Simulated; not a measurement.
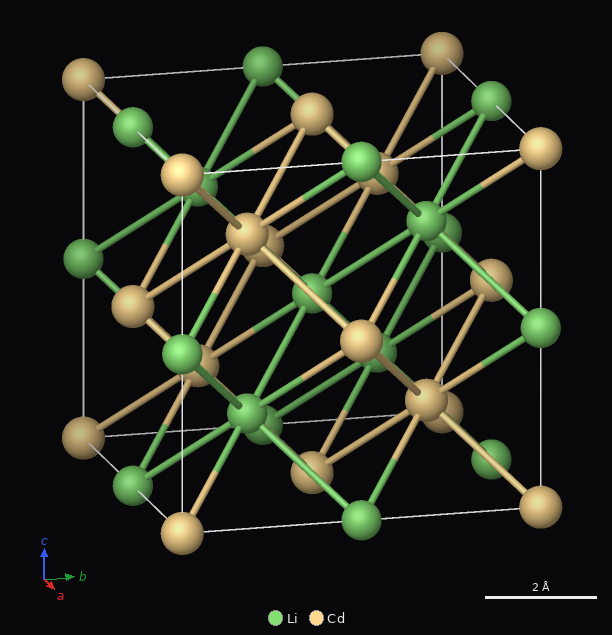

Drawn in the ball-and-stick manner and seen slightly off an axis. The conventional unit cell is drawn as a box. Cell: a = 6.73 Å, b = 6.73 Å, c = 6.73 Å, α = 90.00°, β = 90.00°, γ = 90.00°.

It goes back to a structure listed in the Materials Project. Earlier steps of the study may have refined or changed the cell and positions. It was run through an electronic-structure code as a DFT input.

Q: In words:

A: The stoichiometry is LiCd. The symmetry is that of Fd-3m (No. 227), on a face-centred cubic lattice. In the cell are 8 Li, 8 Cd, which makes 8 formula units. About every Li there are four Li and four Cd in a cubic arrangement (about 2.9 Å to Li, 2.9 Å to Cd). Each Cd is bonded to four Li and four Cd in a cubic arrangement (about 2.9 Å to Li, 2.9 Å to Cd). The bonds build a three-dimensional framework.

Setup: DFT PBE, scalar-relativistic, plane waves, PAW; a cutoff energy of 420 eV, k-points about 0.13 Å⁻¹ apart, Gaussian smearing of 0.1 eV, no spin polarisation.

Q: What is the electronic character?

A: A metal: bands cross the Fermi level.

Q: How charged are the atoms, by the Bader scheme?

A: Li +0.83 e; Cd -0.83 e.

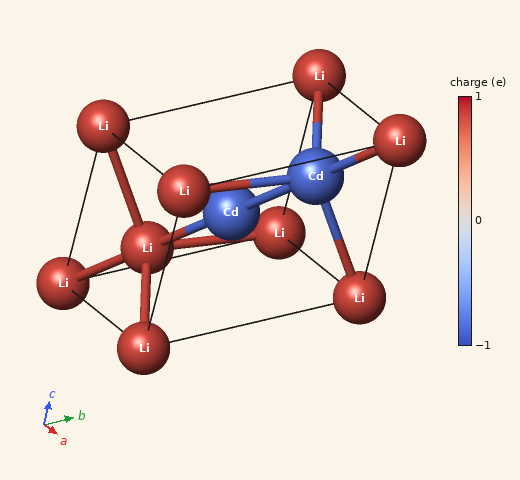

The atoms coloured by those charges. The run's cell of 4 atoms is drawn, so axes and origin can differ from the first picture.

Q: Can this geometry be taken as optimised?

A: Yes. All forces vanish to within 0.01 eV/Å. The pressure is 0.0 GPa, close to zero.

The PBE single point behind this (4 atoms in its input) needed 77 s (wall time) on one thread of Intel Xeon Platinum 8259CL (Skylake/Cascade Lake). Command: `dft run input.yaml --threads 1 --pin off --max-ram 2560MiB --backend cpu --events-out ev --progress --plain --runs-dir out`. The host was shared, and the program was a development build.
